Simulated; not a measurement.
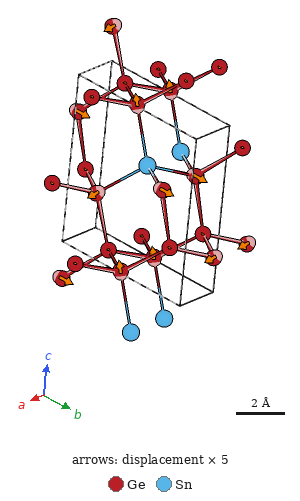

A relaxation of a crystal of SnGe$_{5}$ (set up in Imm2). The starting structure is drawn faded, the final one solid; orange arrows show the displacements (the part carried along by the change of the cell is left out), 5 times their true length.

Style: ball-and-stick. Shown: the cell of the calculation, slightly off an axis.

Case: 1 of 6 Ge sites taken by Sn, cell and atoms relaxed.

All numbers below come from DFT r2SCAN, scalar-relativistic, plane waves, PAW. Settings: plane-wave cutoff 500 eV; k-point mesh 10 × 10 × 10; occupations gaussian; smearing width 0.1 eV; no spin polarisation; cell and atoms relaxed; force threshold 0.015 eV/Å; at most 60 steps.

Question: Which element moves most?

Answer: Germanium: up to 0.14 Å, against 0.00 Å for tin.

Question: What happened in the run?

Answer: After 3 accepted moves (4 points after the start) the energy has fallen by 45.9 meV per atom. The largest force component goes from 1.6 to 0.0029 eV/Å. The pressure goes from 0.94 to 0.01 GPa. At 1 point the geometry stayed and the basis and grid were re-selected for the new cell (energy shift of less than 0.05 meV per atom at most each time). The largest move relative to the cell is that of a Ge atom, 0.14 Å along +b. Sn stays in place. The drawn cell changes as follows: a 4.118 → 4.116 Å (0.0 %), b 5.824 → 5.837 Å (+0.2 %), c 7.132 → 7.133 Å (0.0 %); the volume changes by +0.2 %. Near-neighbour distances that change, for instance: Ge–Sn 2.522 → 2.647 Å, Ge–Sn 2.522 → 2.609 Å, Ge–Ge 2.522 → 2.463 Å, Ge–Ge 2.522 → 2.486 Å. Bond angles that change, for instance: Ge–Ge–Ge 109.5° → 115.6°, Sn–Ge–Sn 109.5° → 104.2°, Ge–Sn–Ge 109.5° → 104.2°. The space group stays Imm2 (No. 44). The run took 5.6 min on 1 thread of AMD EPYC 9R45 96-Core Processor (Zen 5) (shared host), peak memory 1.5 GiB.
